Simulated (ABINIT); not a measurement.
**Run report: HgS, geometry relaxation (part 2 of 2)**

Continued. System: HgS (F-43m, 2 atoms in the cell). Method: Kohn-Sham DFT of a periodic cell, LDA, JTH PAW LDA v2.0, no spin polarisation (ABINIT 10.8.3); cutoff 544.23 eV, 6×6×6 k-mesh, fermi-dirac of 0.05 eV. The structure derives from an entry of the Crystallography Open Database.

Geometry of the input (Å; fractional positions):
```
0.0000  2.9259  2.9259
2.9259  0.0000  2.9259
2.9259  2.9259  0.0000
Hg 0.0000  0.0000  0.0000
S  0.7500  0.7500  0.7500
```

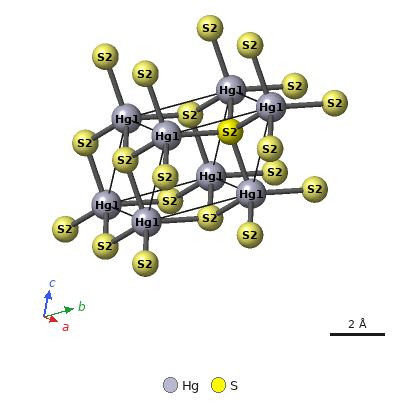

Figure 1. The geometry at step 2 of the log (ball-and-stick view of the cell of the calculation, seen slightly off an axis; neighbours outside the cell are drawn fainter; atoms are numbered from 1 in the order of the input).

### The program's output, continued
```
 Cartesian components of stress tensor (hartree/bohr^3)
  sigma(1 1)=  2.84169568E-05  sigma(3 2)=  0.00000000E+00
  sigma(2 2)=  2.84169568E-05  sigma(3 1)=  0.00000000E+00
  sigma(3 3)=  2.84169568E-05  sigma(2 1)=  0.00000000E+00

--- !ResultsGS
iteration_state: {dtset: 1, itime: 2, icycle: 1, }
comment   : Summary of ground state results
lattice_vectors:
- [  0.0000000,   5.5232621,   5.5232621, ]
- [  5.5232621,   0.0000000,   5.5232621, ]
- [  5.5232621,   5.5232621,   0.0000000, ]
lattice_lengths: [   7.81107,    7.81107,    7.81107, ]
lattice_angles: [ 60.000,  60.000,  60.000, ] # degrees, (23, 13, 12)
lattice_volume:   3.3698996E+02
convergence: {deltae: -4.050E-13, res2:  2.579E-11, residm:  4.044E-14, diffor: null, }
etotal    :  -5.27680251E+01
entropy   :   0.00000000E+00
fermie    :   1.18431431E-01
cartesian_stress_tensor: # hartree/bohr^3
- [  2.84169568E-05,   0.00000000E+00,   0.00000000E+00, ]
- [  0.00000000E+00,   2.84169568E-05,   0.00000000E+00, ]
- [  0.00000000E+00,   0.00000000E+00,   2.84169568E-05, ]
pressure_GPa:  -8.3606E-01
xred      :
- [ -5.6448E-33,  -5.6448E-33,   1.6934E-32, Hg]
- [  7.5000E-01,   7.5000E-01,   7.5000E-01,  S]
cartesian_forces: # hartree/bohr
- [ -0.00000000E+00,  -0.00000000E+00,  -0.00000000E+00, ]
- [ -0.00000000E+00,  -0.00000000E+00,  -0.00000000E+00, ]
force_length_stats: {min:   0.00000000E+00, max:   0.00000000E+00, mean:   0.00000000E+00, }
...

 Integrated electronic density in atomic spheres:
 ------------------------------------------------
 Atom  Sphere_radius  Integrated_density
    1        2.40020          9.97555581
    2        1.90380          3.53381589

---OUTPUT-----------------------------------------------------------------------

 Cartesian coordinates (xcart) [bohr]
  6.23551456117904E-32  6.23551456117904E-32 -6.23551456117904E-32
  8.28489321522477E+00  8.28489321522477E+00  8.28489321522477E+00
 Reduced coordinates (xred)
 -5.64477513396339E-33 -5.64477513396339E-33  1.69343254018902E-32
  7.50000000000000E-01  7.50000000000000E-01  7.50000000000000E-01
 Cartesian forces (fcart) [Ha/bohr]; max,rms= 0.00000E+00 0.00000E+00 (free atoms)
 -0.00000000000000E+00 -0.00000000000000E+00 -0.00000000000000E+00
 -0.00000000000000E+00 -0.00000000000000E+00 -0.00000000000000E+00
 Gradient of E wrt nuclear positions in reduced coordinates (gred)
  0.00000000000000E+00  0.00000000000000E+00  0.00000000000000E+00
  0.00000000000000E+00  0.00000000000000E+00  0.00000000000000E+00
 Scale of Primitive Cell (acell) [bohr]
  7.81107223185581E+00  7.81107223185581E+00  7.81107223185581E+00
 Real space primitive translations (rprimd) [bohr]
  0.00000000000000E+00  5.52326214348318E+00  5.52326214348318E+00
  5.52326214348318E+00  0.00000000000000E+00  5.52326214348318E+00
  5.52326214348318E+00  5.52326214348318E+00  0.00000000000000E+00
 Unitary Cell Volume (ucvol) [Bohr^3]=  3.36989961419301E+02
 Angles (23,13,12)= [degrees]
  6.00000000000000E+01  6.00000000000000E+01  6.00000000000000E+01
 Lengths [Bohr]
  7.81107223185581E+00  7.81107223185581E+00  7.81107223185581E+00
 Stress tensor in cartesian coordinates (strten) [Ha/bohr^3]
  2.84169568385909E-05  0.00000000000000E+00  0.00000000000000E+00
  0.00000000000000E+00  2.84169568385900E-05  0.00000000000000E+00
  0.00000000000000E+00  0.00000000000000E+00  2.84169568385883E-05
 Total energy (etotal) [Ha]= -5.27680250676496E+01

 Difference of energy with previous step (new-old):
           Absolute (Ha)=-3.36191E-05
           Relative     =-6.37111E-07

--- Iteration: ( 3/50) Internal Cycle: (1/1)
--------------------------------------------------------------------------------

---SELF-CONSISTENT-FIELD CONVERGENCE--------------------------------------------

--- !BeginCycle
iteration_state: {dtset: 1, itime: 3, icycle: 1, }
solver: {iscf: 17, nstep: 80, nline: 4, wfoptalg: 10, }
tolerances: {tolvrs: 1.00E-10, }
...

     iter   Etot(hartree)      deltaE(h)  residm     nres2
 ETOT  1  -52.769042176039    -5.277E+01 7.799E-05 2.522E-01
 ETOT  2  -52.768201844495     8.403E-04 3.749E-06 2.846E-02
 ETOT  3  -52.768084630880     1.172E-04 2.382E-06 5.063E-03
 ETOT  4  -52.768083732781     8.981E-07 1.418E-06 2.522E-03
 ETOT  5  -52.768083987974    -2.552E-07 2.216E-07 6.289E-04
 ETOT  6  -52.768085523683    -1.536E-06 2.512E-07 6.837E-05
 ETOT  7  -52.768086196450    -6.728E-07 4.391E-08 1.251E-04
 ETOT  8  -52.768086032868     1.636E-07 2.193E-08 2.470E-06
 ETOT  9  -52.768086081066    -4.820E-08 2.741E-09 2.753E-06
 ETOT 10  -52.768086083273    -2.207E-09 5.873E-10 3.072E-06
 ETOT 11  -52.768086080207     3.066E-09 1.374E-10 8.648E-07
 ETOT 12  -52.768086079522     6.846E-10 1.185E-10 1.728E-08
 ETOT 13  -52.768086080408    -8.857E-10 5.375E-11 1.207E-07
 ETOT 14  -52.768086080302     1.062E-10 8.202E-12 5.721E-08
 ETOT 15  -52.768086080208     9.370E-11 1.401E-11 1.418E-09
 ETOT 16  -52.768086080232    -2.404E-11 1.799E-12 2.702E-09
 ETOT 17  -52.768086080229     2.785E-12 4.303E-13 2.263E-10
 ETOT 18  -52.768086080231    -1.180E-12 9.275E-14 1.794E-10
 ETOT 19  -52.768086080231    -1.137E-13 5.327E-14 3.610E-11

 At SCF step   19       nres2   =  3.61E-11 < tolvrs=  1.00E-10 =>converged.

 Cartesian components of stress tensor (hartree/bohr^3)
  sigma(1 1)= -2.01978691E-06  sigma(3 2)=  0.00000000E+00
  sigma(2 2)= -2.01978691E-06  sigma(3 1)=  0.00000000E+00
  sigma(3 3)= -2.01978691E-06  sigma(2 1)=  0.00000000E+00

--- !ResultsGS
iteration_state: {dtset: 1, itime: 3, icycle: 1, }
comment   : Summary of ground state results
lattice_vectors:
- [  0.0000000,   5.4983871,   5.4983871, ]
- [  5.4983871,   0.0000000,   5.4983871, ]
- [  5.4983871,   5.4983871,   0.0000000, ]
lattice_lengths: [   7.77589,    7.77589,    7.77589, ]
lattice_angles: [ 60.000,  60.000,  60.000, ] # degrees, (23, 13, 12)
lattice_volume:   3.3245734E+02
convergence: {deltae: -1.137E-13, res2:  3.610E-11, residm:  5.327E-14, diffor: null, }
etotal    :  -5.27680861E+01
entropy   :   0.00000000E+00
fermie    :   1.24327812E-01
cartesian_stress_tensor: # hartree/bohr^3
- [ -2.01978691E-06,   0.00000000E+00,   0.00000000E+00, ]
- [  0.00000000E+00,  -2.01978691E-06,   0.00000000E+00, ]
- [  0.00000000E+00,   0.00000000E+00,  -2.01978691E-06, ]
pressure_GPa:   5.9424E-02
xred      :
- [ -5.6448E-33,  -5.6448E-33,   1.6934E-32, Hg]
- [  7.5000E-01,   7.5000E-01,   7.5000E-01,  S]
cartesian_forces: # hartree/bohr
- [ -0.00000000E+00,  -0.00000000E+00,  -0.00000000E+00, ]
- [ -0.00000000E+00,  -0.00000000E+00,  -0.00000000E+00, ]
force_length_stats: {min:   0.00000000E+00, max:   0.00000000E+00, mean:   0.00000000E+00, }
...

 Integrated electronic density in atomic spheres:
 ------------------------------------------------
 Atom  Sphere_radius  Integrated_density
    1        2.40020          9.98013601
    2        1.90380          3.54989049

---OUTPUT-----------------------------------------------------------------------

 Cartesian coordinates (xcart) [bohr]
  6.20743172828069E-32  6.20743172828069E-32 -6.20743172828069E-32
  8.24758061344009E+00  8.24758061344009E+00  8.24758061344009E+00
 Reduced coordinates (xred)
 -5.64477513396339E-33 -5.64477513396339E-33  1.69343254018902E-32
  7.50000000000000E-01  7.50000000000000E-01  7.50000000000000E-01
 Cartesian forces (fcart) [Ha/bohr]; max,rms= 0.00000E+00 0.00000E+00 (free atoms)
 -0.00000000000000E+00 -0.00000000000000E+00 -0.00000000000000E+00
 -0.00000000000000E+00 -0.00000000000000E+00 -0.00000000000000E+00
 Gradient of E wrt nuclear positions in reduced coordinates (gred)
  0.00000000000000E+00  0.00000000000000E+00  0.00000000000000E+00
  0.00000000000000E+00  0.00000000000000E+00  0.00000000000000E+00
 Scale of Primitive Cell (acell) [bohr]
  7.77589357352826E+00  7.77589357352826E+00  7.77589357352826E+00
 Real space primitive translations (rprimd) [bohr]
  0.00000000000000E+00  5.49838707562673E+00  5.49838707562673E+00
  5.49838707562673E+00  0.00000000000000E+00  5.49838707562673E+00
  5.49838707562673E+00  5.49838707562673E+00  0.00000000000000E+00
 Unitary Cell Volume (ucvol) [Bohr^3]=  3.32457340068185E+02
 Angles (23,13,12)= [degrees]
  6.00000000000000E+01  6.00000000000000E+01  6.00000000000000E+01
 Lengths [Bohr]
  7.77589357352826E+00  7.77589357352826E+00  7.77589357352826E+00
 Stress tensor in cartesian coordinates (strten) [Ha/bohr^3]
 -2.01978691043766E-06  0.00000000000000E+00  0.00000000000000E+00
  0.00000000000000E+00 -2.01978691043853E-06  0.00000000000000E+00
  0.00000000000000E+00  0.00000000000000E+00 -2.01978691043939E-06
 Total energy (etotal) [Ha]= -5.27680860802307E+01

 Difference of energy with previous step (new-old):
           Absolute (Ha)=-6.10126E-05
           Relative     =-1.15624E-06

--- Iteration: ( 4/50) Internal Cycle: (1/1)
--------------------------------------------------------------------------------

---SELF-CONSISTENT-FIELD CONVERGENCE--------------------------------------------

--- !BeginCycle
iteration_state: {dtset: 1, itime: 4, icycle: 1, }
solver: {iscf: 17, nstep: 80, nline: 4, wfoptalg: 10, }
tolerances: {tolvrs: 1.00E-10, }
...

     iter   Etot(hartree)      deltaE(h)  residm     nres2
 ETOT  1  -52.768090557000    -5.277E+01 7.878E-08 1.110E-03
 ETOT  2  -52.768086877778     3.679E-06 1.739E-08 1.311E-04
 ETOT  3  -52.768086346344     5.314E-07 1.213E-08 2.244E-05
 ETOT  4  -52.768086364614    -1.827E-08 5.778E-09 1.393E-05
 ETOT  5  -52.768086360245     4.369E-09 8.743E-10 4.305E-06
 ETOT  6  -52.768086368338    -8.093E-09 1.769E-09 4.201E-07
 ETOT  7  -52.768086373311    -4.973E-09 2.232E-10 1.036E-06
 ETOT  8  -52.768086371776     1.535E-09 1.590E-10 2.482E-08
 ETOT  9  -52.768086372101    -3.258E-10 2.210E-11 1.684E-08
 ETOT 10  -52.768086372152    -5.032E-11 5.080E-12 3.349E-08
 ETOT 11  -52.768086372107     4.522E-11 4.765E-12 3.082E-09
 ETOT 12  -52.768086372112    -5.102E-12 6.071E-13 2.541E-11

 At SCF step   12       nres2   =  2.54E-11 < tolvrs=  1.00E-10 =>converged.

 Cartesian components of stress tensor (hartree/bohr^3)
  sigma(1 1)=  4.55526929E-08  sigma(3 2)=  0.00000000E+00
  sigma(2 2)=  4.55526929E-08  sigma(3 1)=  0.00000000E+00
  sigma(3 3)=  4.55526929E-08  sigma(2 1)=  0.00000000E+00

--- !ResultsGS
iteration_state: {dtset: 1, itime: 4, icycle: 1, }
comment   : Summary of ground state results
lattice_vectors:
- [  0.0000000,   5.5000170,   5.5000170, ]
- [  5.5000170,   0.0000000,   5.5000170, ]
- [  5.5000170,   5.5000170,   0.0000000, ]
lattice_lengths: [   7.77820,    7.77820,    7.77820, ]
lattice_angles: [ 60.000,  60.000,  60.000, ] # degrees, (23, 13, 12)
lattice_volume:   3.3275309E+02
convergence: {deltae: -5.102E-12, res2:  2.541E-11, residm:  6.071E-13, diffor: null, }
etotal    :  -5.27680864E+01
entropy   :   0.00000000E+00
fermie    :   1.23937509E-01
cartesian_stress_tensor: # hartree/bohr^3
- [  4.55526929E-08,   0.00000000E+00,   0.00000000E+00, ]
- [  0.00000000E+00,   4.55526929E-08,   0.00000000E+00, ]
- [  0.00000000E+00,   0.00000000E+00,   4.55526929E-08, ]
pressure_GPa:  -1.3402E-03
xred      :
- [ -5.6448E-33,  -5.6448E-33,   1.6934E-32, Hg]
- [  7.5000E-01,   7.5000E-01,   7.5000E-01,  S]
cartesian_forces: # hartree/bohr
- [ -0.00000000E+00,  -0.00000000E+00,  -0.00000000E+00, ]
- [ -0.00000000E+00,  -0.00000000E+00,  -0.00000000E+00, ]
force_length_stats: {min:   0.00000000E+00, max:   0.00000000E+00, mean:   0.00000000E+00, }
...

 Integrated electronic density in atomic spheres:
 ------------------------------------------------
 Atom  Sphere_radius  Integrated_density
    1        2.40020          9.98163864
    2        1.90380          3.55137084

---OUTPUT-----------------------------------------------------------------------

 Cartesian coordinates (xcart) [bohr]
  6.20927188601894E-32  6.20927188601894E-32 -6.20927188601894E-32
  8.25002556168149E+00  8.25002556168149E+00  8.25002556168149E+00
 Reduced coordinates (xred)
 -5.64477513396339E-33 -5.64477513396339E-33  1.69343254018902E-32
  7.50000000000000E-01  7.50000000000000E-01  7.50000000000000E-01
 Cartesian forces (fcart) [Ha/bohr]; max,rms= 0.00000E+00 0.00000E+00 (free atoms)
 -0.00000000000000E+00 -0.00000000000000E+00 -0.00000000000000E+00
 -0.00000000000000E+00 -0.00000000000000E+00 -0.00000000000000E+00
 Gradient of E wrt nuclear positions in reduced coordinates (gred)
  0.00000000000000E+00  0.00000000000000E+00  0.00000000000000E+00
  0.00000000000000E+00  0.00000000000000E+00  0.00000000000000E+00
 Scale of Primitive Cell (acell) [bohr]
  7.77819869283645E+00  7.77819869283645E+00  7.77819869283645E+00
 Real space primitive translations (rprimd) [bohr]
  0.00000000000000E+00  5.50001704112099E+00  5.50001704112099E+00
  5.50001704112099E+00  0.00000000000000E+00  5.50001704112099E+00
  5.50001704112099E+00  5.50001704112099E+00  0.00000000000000E+00
 Unitary Cell Volume (ucvol) [Bohr^3]=  3.32753092973043E+02
 Angles (23,13,12)= [degrees]
  6.00000000000000E+01  6.00000000000000E+01  6.00000000000000E+01
 Lengths [Bohr]
  7.77819869283645E+00  7.77819869283645E+00  7.77819869283645E+00
 Stress tensor in cartesian coordinates (strten) [Ha/bohr^3]
  4.55526929050640E-08  0.00000000000000E+00  0.00000000000000E+00
  0.00000000000000E+00  4.55526929050640E-08  0.00000000000000E+00
  0.00000000000000E+00  0.00000000000000E+00  4.55526929041966E-08
 Total energy (etotal) [Ha]= -5.27680863721116E+01

 Difference of energy with previous step (new-old):
           Absolute (Ha)=-2.91881E-07
           Relative     =-5.53139E-09

 At Broyd/MD step   4, gradients are converged :
  max grad (force/stress) = 4.5553E-06 < tolmxf= 2.0000E-05 ha/bohr (free atoms)

================================================================================

 ----iterations are completed or convergence reached----

 Mean square residual over all n,k,spin=   18.297E-14; max=  60.707E-14
 reduced coordinates (array xred) for    2 atoms
      -0.000000000000     -0.000000000000      0.000000000000
       0.750000000000      0.750000000000      0.750000000000
 rms dE/dt=  0.0000E+00; max dE/dt=  0.0000E+00; dE/dt below (all hartree)
    1       0.000000000000      0.000000000000      0.000000000000
    2       0.000000000000      0.000000000000      0.000000000000

 cartesian coordinates (angstrom) at end:
    1      0.00000000000000     0.00000000000000    -0.00000000000000
    2      4.36572551364731     4.36572551364731     4.36572551364731

 cartesian forces (hartree/bohr) at end:
    1     -0.00000000000000    -0.00000000000000    -0.00000000000000
    2     -0.00000000000000    -0.00000000000000    -0.00000000000000
 frms,max,avg= 0.0000000E+00 0.0000000E+00   0.000E+00  0.000E+00  0.000E+00 h/b

 cartesian forces (eV/Angstrom) at end:
    1     -0.00000000000000    -0.00000000000000    -0.00000000000000
    2     -0.00000000000000    -0.00000000000000    -0.00000000000000
 frms,max,avg= 0.0000000E+00 0.0000000E+00   0.000E+00  0.000E+00  0.000E+00 e/A
 length scales=  7.778198692836  7.778198692836  7.778198692836 bohr
              =  4.116045487332  4.116045487332  4.116045487332 angstroms
 Fermi (or HOMO) energy (hartree) =   0.12394   Average Vxc (hartree)=  -0.35175
 Eigenvalues (hartree) for nkpt=  16  k points:
 kpt#   1, nband= 13, wtk=  0.00463, kpt=  0.0000  0.0000  0.0000 (reduced coord)
  -0.37035   -0.14382   -0.14382   -0.14382   -0.10900   -0.10900    0.09831    0.12257
   0.12257    0.12257    0.33625    0.33625    0.33625
      occupation numbers for kpt#   1
   2.00000    2.00000    2.00000    2.00000    2.00000    2.00000    2.00000    1.35656
   1.35656    1.35656    0.00000    0.00000    0.00000
 prteigrs : prtvol=0 or 1, do not print more k-points.

--- !EnergyTerms
iteration_state     : {dtset: 1, itime: 4, icycle: 1, }
comment             : Components of total free energy in Hartree
kinetic             :  1.50585727739216E+01
hartree             :  1.14361368836267E+01
xc                  : -6.87541811665265E+00
Ewald energy        : -4.27614108279551E+01
psp_core            :  2.40441076230601E+00
local_psp           : -3.40688364011252E+01
PAW spherical_terms :  2.03849285277941E+00
internal            : -5.27680520730993E+01
'-kT*entropy'       : -3.63505054230943E-05
total_energy        : -5.27680884236047E+01
total_energy_eV     : -1.43589283555679E+03
...

--- !EnergyTermsDC
iteration_state     : {dtset: 1, itime: 4, icycle: 1, }
comment             : '"Double-counting" decomposition of free energy'
band_energy         : -1.73866370355909E+00
Ewald energy        : -4.27614108279551E+01
psp_core            :  2.40441076230601E+00
xc_dc               : -1.06171875023479E+01
PAW spherical_terms : -5.51987500500681E-02
internal            : -5.27680500216062E+01
'-kT*entropy'       : -3.63505054230943E-05
total_energy_dc     : -5.27680863721116E+01
total_energy_dc_eV  : -1.43589277973282E+03
...

--- !EnergyTermsWithPAWCore
iteration_state     : {dtset: 1, itime: 4, icycle: 1, }
comment             : 'Components of total free energy, including PAW core contributions'
Total energy        : -2.00100270282426E+04
Total energy DC     : -2.00100270261911E+04
Total energy (eV)   : -5.44500574258028E+05
Total energy DC (eV): -5.44500574202204E+05
...

 Cartesian components of stress tensor (hartree/bohr^3)
  sigma(1 1)=  4.55526929E-08  sigma(3 2)=  0.00000000E+00
  sigma(2 2)=  4.55526929E-08  sigma(3 1)=  0.00000000E+00
  sigma(3 3)=  4.55526929E-08  sigma(2 1)=  0.00000000E+00

-Cartesian components of stress tensor (GPa)         [Pressure= -1.3402E-03 GPa]
- sigma(1 1)=  1.34020650E-03  sigma(3 2)=  0.00000000E+00
- sigma(2 2)=  1.34020650E-03  sigma(3 1)=  0.00000000E+00
- sigma(3 3)=  1.34020650E-03  sigma(2 1)=  0.00000000E+00

== END DATASET(S) ==============================================================
================================================================================

 -outvars: echo values of variables after computation  --------
            acell      7.7781986928E+00  7.7781986928E+00  7.7781986928E+00 Bohr
           etotal     -5.2768086372E+01
            fcart     -0.0000000000E+00 -0.0000000000E+00 -0.0000000000E+00
                      -0.0000000000E+00 -0.0000000000E+00 -0.0000000000E+00
            rprim      0.0000000000E+00  7.0710678119E-01  7.0710678119E-01
                       7.0710678119E-01  0.0000000000E+00  7.0710678119E-01
                       7.0710678119E-01  7.0710678119E-01  0.0000000000E+00
           strten      4.5552692905E-08  4.5552692905E-08  4.5552692904E-08
                       0.0000000000E+00  0.0000000000E+00  0.0000000000E+00
           xangst      3.2858051762E-32  3.2858051762E-32 -3.2858051762E-32
                       4.3657255136E+00  4.3657255136E+00  4.3657255136E+00
             xred     -5.6447751340E-33 -5.6447751340E-33  1.6934325402E-32
                       7.5000000000E-01  7.5000000000E-01  7.5000000000E-01
 Calculation completed.
```

### Trajectory as extended XYZ (Å, eV, eV/Å), 4 frames, from step=0 to step=3
```
2
Lattice="0.0000 2.9259 2.9259 2.9259 0.0000 2.9259 2.9259 2.9259 0.0000" Properties=species:S:1:pos:R:3:forces:R:3 step=0 energy=-1435.89020
Hg    0.0000    0.0000    0.0000    0.0000   0.0000   0.0000
S     4.3888    4.3888    4.3888    0.0000   0.0000   0.0000
2
Lattice="0.0000 2.9228 2.9228 2.9228 0.0000 2.9228 2.9228 2.9228 0.0000" Properties=species:S:1:pos:R:3:forces:R:3 step=1 energy=-1435.89111
Hg    0.0000    0.0000    0.0000    0.0000   0.0000   0.0000
S     4.3842    4.3842    4.3842    0.0000   0.0000   0.0000
2
Lattice="0.0000 2.9096 2.9096 2.9096 0.0000 2.9096 2.9096 2.9096 0.0000" Properties=species:S:1:pos:R:3:forces:R:3 step=2 energy=-1435.89277
Hg    0.0000    0.0000    0.0000    0.0000   0.0000   0.0000
S     4.3644    4.3644    4.3644    0.0000   0.0000   0.0000
2
Lattice="0.0000 2.9105 2.9105 2.9105 0.0000 2.9105 2.9105 2.9105 0.0000" Properties=species:S:1:pos:R:3:forces:R:3 step=3 energy=-1435.89278
Hg    0.0000    0.0000    0.0000    0.0000   0.0000   0.0000
S     4.3657    4.3657    4.3657    0.0000   0.0000   0.0000
```

### Key numbers

- outcome: converged
- space group (tolerance 0.01 Å): F-43m (216)
- electrons treated: 18
- free energy: −1435.8928 eV
- Fermi energy: 3.373 eV
- gap on the k-point mesh: none (metallic)
- pressure: 0.00 GPa
- final volume: 49.31 Å³
- largest force (length of the vector) at the end: under 0.001 eV/Å
- final cell: a = 4.116 Å, b = 4.116 Å, c = 4.116 Å, α = 60.00°, β = 60.00°, γ = 60.00°
- hardware: 1 thread of Intel Xeon @ 2.70GHz, 189 GiB of memory available, shared host

### Remarks

Spin–orbit coupling is left out, which matters for Hg.
